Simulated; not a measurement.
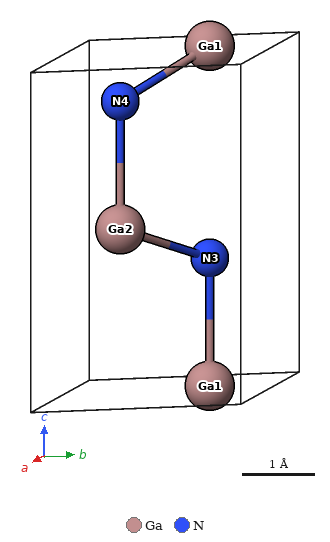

The structure as given in the input (ball-and-stick view of the cell of the calculation, seen slightly off an axis; atoms are numbered from 1 in the order of the input). Near neighbours in the crystal (not all of them lie inside the picture): Ga has 4 N at 1.82 to 1.85 Å; N has 4 Ga at 1.82 to 1.85 Å.

**GaN: one change and its effect**

System: GaN (P6₃mc, 4 atoms in the cell).
Method of run A: DFT LDA, scalar-relativistic, plane waves, PAW, no spin polarisation.

The structure derives from an entry of the Crystallography Open Database. Text and figures count atoms from 1; the logs count them from 0 in places.

The input, run A:
```yaml
crystal:
  lattice:
    - [3.0414, 0.0, 0.0]
    - [-1.5207, 2.6339296631, 0.0]
    - [0.0, 0.0, 4.83]
  atoms:
    - { symbol: Ga, position: [0.3333333333, 0.6666666667, 0.9992962937] }
    - { symbol: Ga, position: [0.6666666667, 0.3333333333, 0.4992962937] }
    - { symbol: "N", position: [0.3333333333, 0.6666666667, 0.3757037063] }
    - { symbol: "N", position: [0.6666666667, 0.3333333333, 0.8757037063] }
basis:
  ecutwfc: 520.0
kpoints:
  mp_grid: { grid: [12, 12, 6] }
hamiltonian:
  xc: lda
  pseudopotentials: { kind: paw }
scf:
  occupations: { method: gaussian, width: 0.05 }
output:
  forces: true
  stress: true
  eigenvalues: true
```

Command:
```bash
dft run input.yaml --threads 1 --pin off --max-ram 2048MiB --backend cpu --events-out ev --progress --plain --runs-dir out
```

Hardware: 1 thread of Arm Neoverse N1, 98 GiB of memory available, shared host.

Output, shortened to warnings, some set-up lines, iterations and results (run A):
```
Basis set: ecut = 520 eV, 1085 PW (Γ)
Symmetry: 12 space group operations
k-points: 76 of 864 (time reversal used)
Initial density: superposition of atomic densities (neutral atoms: chi_scale 0, normalization atom), corrected by the library's trained network
[...]
SCF iter   1: F=—  HF=-8163.640832 eV  |F-HF|=—  |Δ(HF+E_count)|=         —  Δρ=1.32e-2  dr2=5.74e-2  ethr=1.77e-3  ⟨swp⟩=5.1  Hψ=7079  notcnv=0
SCF iter   2: F=—  HF=-8163.622753 eV  |F-HF|=—  |Δ(HF+E_count)|=   1.81e-2  Δρ=3.40e-3  dr2=2.98e-3  ethr=1.60e-4  ⟨swp⟩=3.0  Hψ=3899  notcnv=0
SCF iter   3: F=—  HF=-8163.621768 eV  |F-HF|=—  |Δ(HF+E_count)|=   9.85e-4  Δρ=1.36e-3  dr2=2.03e-4  ethr=8.28e-6  ⟨swp⟩=2.9  Hψ=2928  notcnv=0
SCF iter   4: F=—  HF=-8163.621672 eV  |F-HF|=—  |Δ(HF+E_count)|=   9.54e-5  Δρ=3.14e-4  dr2=1.93e-5  ethr=5.63e-7  ⟨swp⟩=2.1  Hψ=2869  notcnv=0
SCF iter   5: F=—  HF=-8163.621659 eV  |F-HF|=—  |Δ(HF+E_count)|=   1.37e-5  Δρ=3.59e-5  dr2=2.35e-7  ethr=5.37e-8  ⟨swp⟩=2.0  Hψ=3035  notcnv=0
SCF iter   6: F=-8163.621659 eV  HF=-8163.621659 eV  |F-HF|=1.34e-9  |Δ(HF+E_count)|=   1.05e-9  Δρ=2.18e-6  dr2=1.22e-9  ethr=2.78e-10  ⟨swp⟩=5.1  Hψ=7533  notcnv=0
SCF 1 converged in 6 iterations: F = -8163.621659 eV  dr2 = 1.22e-9
SCF converged after 6 iterations
Free energy (F): -8163.621659 eV
Harris-Foulkes:  -8163.621659 eV  (|F-HF|=1.34e-9)
Internal energy: -8163.621659 eV  (E = F + TS)
E sigma→0 (E₀):  -8163.621659 eV
Fermi energy:    13.622565 eV
--- Per-component energies (eV) ---
  E_band       = 60.692389
  E_kinetic    = 508.309868
  E_local      = -3648.387035  (includes V_loc(G=0)·N_el)
  E_nonlocal   = 957.909647
  E_hartree    = 1699.257946
  E_xc         = -261.139398
  E_vxc        = -275.360797  (∫ρ·V_xc dr)
  E_paw        = -4070.028273  (= ΣΔE_a)
  E_vpaw       = -880.294614  (= ΣTr[D̂ρ^β])
  E_aug_tail   = -0.000004  (compensation charges beyond the density's cutoff)
  E_ewald      = -3353.161457
  E_core_change = 3.617048  (= ΣΔE_core)
  E_smearing   = -0.000000  (= −TS)
  E_closure    = 0.000000  (closes the sum)
  Σ components = -8163.621659   (vs F -8163.621659, Δ=0.00e0)
--- Forces (eV/Å), atoms counted from 1 ---
  atom   1  Ga    -0.00000000    -0.00000000    -0.56446441
  atom   2  Ga     0.00000000     0.00000000    -0.56446441
  atom   3  N      0.00000000     0.00000000     0.56446615
  atom   4  N      0.00000000    -0.00000000     0.56446615
  max |Σ_I F_I| component: 3.48e-6 eV/Å
--- Stress (GPa, compression-positive) ---
       30.753682      -0.000000       0.000000
       -0.000000      30.753682       0.000000
        0.000000       0.000000      47.397168
  P = ⅓ Tr σ = 36.3015 GPa (363.015 kbar)
```

For run B the input was changed thus:
```diff
+  ecutrho_ratio: 9
```

What does this change do to the results?

The energy doesn't change within 0.01 meV per atom. The number of SCF iterations is the same.

Output, shortened to warnings, some set-up lines, iterations and results (run B):
```
Basis set: ecut = 520 eV, 1085 PW (Γ)
Symmetry: 12 space group operations
k-points: 76 of 864 (time reversal used)
Initial density: superposition of atomic densities (neutral atoms: chi_scale 0, normalization atom), corrected by the library's trained network
[...]
SCF iter   1: F=—  HF=-8163.640805 eV  |F-HF|=—  |Δ(HF+E_count)|=         —  Δρ=1.32e-2  dr2=5.75e-2  ethr=1.77e-3  ⟨swp⟩=5.0  Hψ=7072  notcnv=0
SCF iter   2: F=—  HF=-8163.622753 eV  |F-HF|=—  |Δ(HF+E_count)|=   1.81e-2  Δρ=3.40e-3  dr2=2.98e-3  ethr=1.60e-4  ⟨swp⟩=3.0  Hψ=3900  notcnv=0
SCF iter   3: F=—  HF=-8163.621769 eV  |F-HF|=—  |Δ(HF+E_count)|=   9.84e-4  Δρ=1.36e-3  dr2=2.03e-4  ethr=8.27e-6  ⟨swp⟩=3.0  Hψ=2956  notcnv=0
SCF iter   4: F=—  HF=-8163.621674 eV  |F-HF|=—  |Δ(HF+E_count)|=   9.53e-5  Δρ=3.16e-4  dr2=1.95e-5  ethr=5.64e-7  ⟨swp⟩=2.1  Hψ=2856  notcnv=0
SCF iter   5: F=—  HF=-8163.621661 eV  |F-HF|=—  |Δ(HF+E_count)|=   1.32e-5  Δρ=3.61e-5  dr2=2.38e-7  ethr=5.42e-8  ⟨swp⟩=2.0  Hψ=3034  notcnv=0
SCF iter   6: F=-8163.621661 eV  HF=-8163.621661 eV  |F-HF|=1.41e-9  |Δ(HF+E_count)|=   2.16e-9  Δρ=2.03e-6  dr2=1.06e-9  ethr=2.78e-10  ⟨swp⟩=5.1  Hψ=7492  notcnv=0
SCF 1 converged in 6 iterations: F = -8163.621661 eV  dr2 = 1.06e-9
SCF converged after 6 iterations
Free energy (F): -8163.621661 eV
Harris-Foulkes:  -8163.621661 eV  (|F-HF|=1.41e-9)
Internal energy: -8163.621661 eV  (E = F + TS)
E sigma→0 (E₀):  -8163.621661 eV
Fermi energy:    13.622566 eV
--- Per-component energies (eV) ---
  E_band       = 60.692270
  E_kinetic    = 508.309820
  E_local      = -3648.387108  (includes V_loc(G=0)·N_el)
  E_nonlocal   = 957.909608
  E_hartree    = 1699.258043
  E_xc         = -261.139393
  E_vxc        = -275.360786  (∫ρ·V_xc dr)
  E_paw        = -4070.028220  (= ΣΔE_a)
  E_vpaw       = -880.294526  (= ΣTr[D̂ρ^β])
  E_aug_tail   = -0.000001  (compensation charges beyond the density's cutoff)
  E_ewald      = -3353.161457
  E_core_change = 3.617048  (= ΣΔE_core)
  E_smearing   = -0.000000  (= −TS)
  E_closure    = -0.000000  (closes the sum)
  Σ components = -8163.621661   (vs F -8163.621661, Δ=0.00e0)
--- Forces (eV/Å), atoms counted from 1 ---
  atom   1  Ga    -0.00000000    -0.00000000    -0.56446525
  atom   2  Ga     0.00000000     0.00000000    -0.56446525
  atom   3  N     -0.00000000     0.00000000     0.56446701
  atom   4  N      0.00000000    -0.00000000     0.56446701
  max |Σ_I F_I| component: 3.53e-6 eV/Å
--- Stress (GPa, compression-positive) ---
       30.753708       0.000000       0.000000
        0.000000      30.753708       0.000000
        0.000000       0.000000      47.397200
  P = ⅓ Tr σ = 36.3015 GPa (363.015 kbar)
```

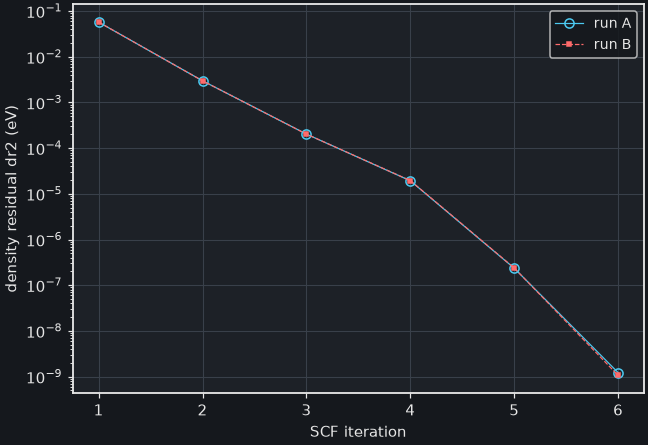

Convergence of the two runs: density residual dr2 against the SCF iteration. Run A takes 6 iterations in all, and run B takes 6.

The two runs side by side:

```csv
quantity,run A,run B
outcome,converged,converged
free energy per atom (eV),−2040.9054,−2040.9054
gap on the mesh (eV),3.06,3.06
pressure (GPa),36.30,36.30
largest force (eV/Å),0.564,0.564
SCF iterations,6,6
irreducible k-points,76,76
plane waves at Γ,1085,1085
wall time (shared host),13 s,13 s
```

For both runs: The cell is under a pressure of 36 GPa at this level, so it is not at its volume of zero pressure.
